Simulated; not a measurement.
System: Ta₂O₅.

Input

```
crystal:
  lattice:
    - [3.82408, 0.0, 0.0]
    - [0.0, 4.05288, 0.0]
    - [0.0, 0.0, 6.217]
  atoms:
    - { symbol: Ta, position: [0.0, 0.0, 0.0] }
    - { symbol: Ta, position: [0.5, 0.0, 0.5] }
    - { symbol: O, position: [0.0, 0.5, 0.0] }
    - { symbol: O, position: [0.5, 0.0, 0.0] }
    - { symbol: O, position: [0.5, 0.5, 0.5] }
    - { symbol: O, position: [0.0, 0.0, 0.681] }
    - { symbol: O, position: [0.0, 0.0, 0.319] }
hamiltonian:
  xc: pbe
  pseudopotentials: { kind: paw }
kpoints:
  mp_grid: { grid: [5, 5, 4] }
scf:
  occupations: { method: fermi_dirac, width: 0.05 }
output:
  forces: true
  stress: true
  eigenvalues: true
  write_density: true
  write_potential: true
  elf: true
  volumetric_format: npy
relax:
  f_tol: 0.01
  max_steps: 40
```

Command:

```sh
dft run input.yaml --threads 4 --pin off --max-ram 11264MiB --backend cpu --events-out ev --progress --plain --runs-dir out
```

Below, planes, directions and counts refer to the conventional cell (a = 3.82 Å, b = 4.05 Å, c = 6.22 Å, α = 90.00°, β = 90.00°, γ = 90.00°).

The fields are those of the run's last geometry, not of the input's.

Space group Pmmm; computed pressure about −11 GPa in this cell.

Theory: Kohn-Sham DFT of a periodic cell, PBE, built-in PAW.

Q: What will maps of the valence pseudo-density and electron localisation function show?

A: Ta–O (1.91 Å): ρ is about 1.1 e/Å³ halfway; the ELF peaks at about 0.85 in the valence shell of O, 0.5 Å from its nucleus, and drops to about 0.25 between the two atoms: no shared electron pair shows on this line.
Ta–O (2.03 Å): the density is about 0.8 e/Å³ at the midpoint; the ELF peaks at about 0.80 in the valence shell of O, 0.6 Å from its nucleus, and drops to about 0.20 between the two atoms (no localised pair shows between them).

Q: Metal or insulator at this level of theory?

A: It is gapped, with a Kohn–Sham gap of 0.34 eV at the computed k-points (the band edges may lie off the mesh, which would make the gap smaller).

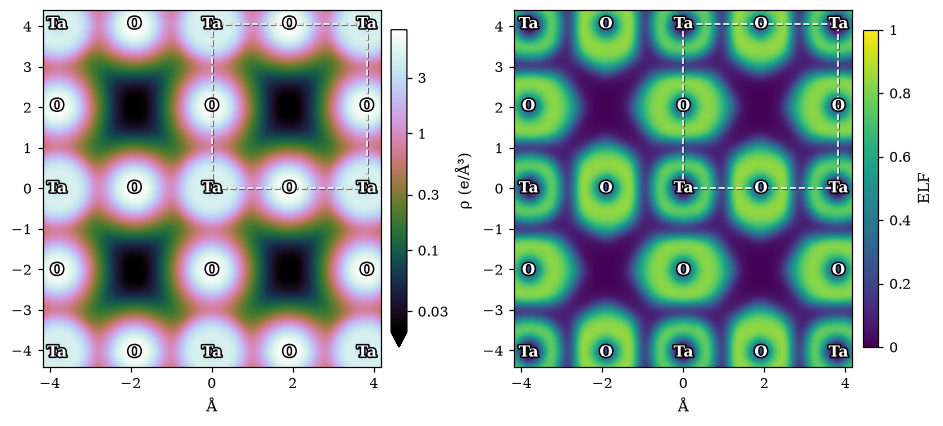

Computed valence pseudo-density and electron localisation function on the (001) plane of the conventional cell, in this order. 

In a PAW calculation such maps are meaningful between the atoms, not at the nuclei.

Run time: the PBE relaxation behind this (7 atoms in its input) took 6.7 s on 4 threads of Arm Neoverse V1, with a peak memory of 0.44 GiB. The host was shared with other jobs. The program was a development build.
